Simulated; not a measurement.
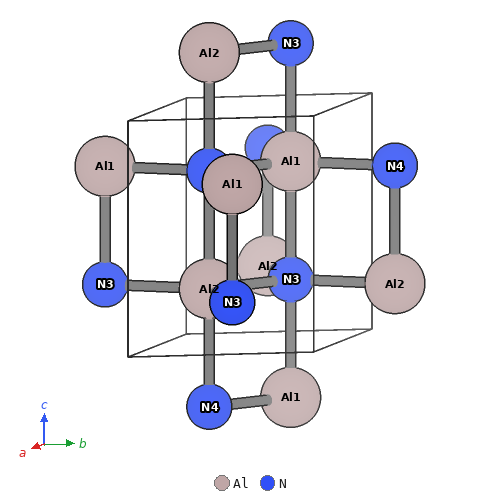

The system is AlN (P6_3/mmc, No. 194; 4 atoms in the cell); the picture shows the reference structure. 
- The energy is mapped over volume and the cell's shape.
- First axis: volume per atom. Second axis: c/a of the conventional cell.
- Nothing is relaxed (symmetry fixes all fractional coordinates).
- Grid: 11 × 11 points.
- Points are written as (first, second).
- Energies: meV/atom, counted from the lowest grid point.
- Theory: DFT PBEsol, scalar-relativistic, plane waves, PAW. Settings: cutoff 520 eV, k-mesh 9×9×6 in the order of the run's cell vectors, gaussian smearing 0.05 eV, no spin polarisation.

Its coordinates:

```yaml
crystal:
  lattice:
    - [3.30144, 0.00000, 0.00000]
    - [-1.65072, 2.85913, 0.00000]
    - [0.00000, 0.00000, 4.14000]
  atoms:
    - { symbol: Al, position: [0.33333, 0.66667, 0.75000] }
    - { symbol: Al, position: [0.66667, 0.33333, 0.25000] }
    - { symbol: N, position: [0.33333, 0.66667, 0.25000] }
    - { symbol: N, position: [0.66667, 0.33333, 0.75000] }
```

The input of one point:

```yaml
crystal:
  lattice:
    - [3.3014407767, 0.0, 0.0]
    - [-1.6507203884, 2.8591315817, 0.0]
    - [0.0, 0.0, 4.1400037194]
  atoms:
    - { symbol: Al, position: [0.3333333333, 0.6666666667, 0.75] }
    - { symbol: Al, position: [0.6666666667, 0.3333333333, 0.25] }
    - { symbol: "N", position: [0.3333333333, 0.6666666667, 0.25] }
    - { symbol: "N", position: [0.6666666667, 0.3333333333, 0.75] }
basis:
  ecutwfc: 520.0
kpoints:
  mp_grid: { grid: [9, 9, 6] }
hamiltonian:
  xc: pbesol
  pseudopotentials: { kind: paw, paw: { folder: soft_1 } }
scf:
  occupations: { method: gaussian, width: 0.05 }
output:
  forces: true
  stress: true
  eigenvalues: true
```

Range: volume per atom from 8.597 to 10.942 Å³; c/a of the conventional cell from 1.157 to 1.359.

**What will the energy surface look like?**

The lowest grid point is at (9.770 Å³, 1.254). It is the only kind of minimum in the scanned range. The highest grid point, (8.597 Å³, 1.359), lies 178 meV/atom above the lowest. Round the minimum the two coordinates are weakly coupled (coupling −0.14 in units of the two stiffnesses). The gap on the k-mesh is 3.3 eV at the lowest point and runs from 2.3 to 4.3 eV over the map.

| c/a of the conventional cell ↓, volume per atom → | 8.597 | 8.832 | 9.066 | 9.301 | 9.535 | 9.770 | 10.004 | 10.239 | 10.473 | 10.708 | 10.942 |
| --- | --- | --- | --- | --- | --- | --- | --- | --- | --- | --- | --- |
| 1.359 | 178 | 125 | 84 | 55 | 36 | 26 | 23 | 28 | 39 | 56 | 78 |
| 1.337 | 159 | 108 | 70 | 42 | 25 | 17 | 16 | 22 | 35 | 53 | 76 |
| 1.316 | 143 | 94 | 57 | 32 | 16 | 9 | 10 | 18 | 32 | 51 | 76 |
| 1.295 | 130 | 83 | 48 | 24 | 10 | 4 | 6 | 15 | 30 | 50 | 76 |
| 1.274 | 122 | 76 | 42 | 19 | 6 | 1 | 4 | 14 | 30 | 51 | 77 |
| 1.254 | 116 | 71 | 39 | 16 | 4 | 0 | 4 | 14 | 30 | 52 | 78 |
| 1.234 | 115 | 71 | 38 | 17 | 5 | 1 | 5 | 16 | 33 | 55 | 81 |
| 1.214 | 118 | 73 | 41 | 20 | 8 | 4 | 9 | 19 | 36 | 58 | 85 |
| 1.195 | 125 | 80 | 47 | 26 | 14 | 10 | 14 | 25 | 41 | 63 | 90 |
| 1.176 | 136 | 90 | 57 | 35 | 22 | 18 | 22 | 32 | 48 | 70 | 96 |
| 1.157 | 151 | 104 | 70 | 47 | 34 | 29 | 32 | 41 | 57 | 78 | 103 |

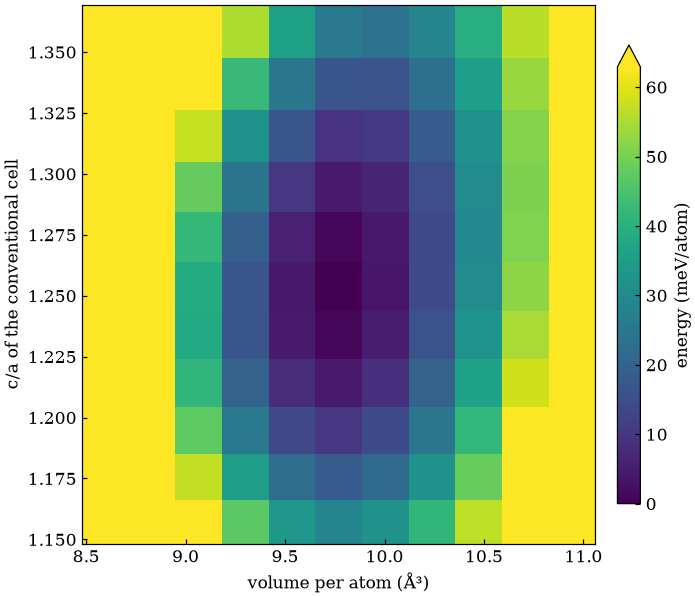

Drawn: one coloured cell a grid point, one colour for all values above the top of the scale.

Each point was launched as `dft run input.yaml --threads 1 --pin off --max-ram 2048MiB --backend cpu --events-out ev --progress --plain --runs-dir out`. The whole map (121 points run) took 85 s on 1 thread of AMD EPYC 9R45 96-Core Processor (Zen 5), with other jobs on the host.
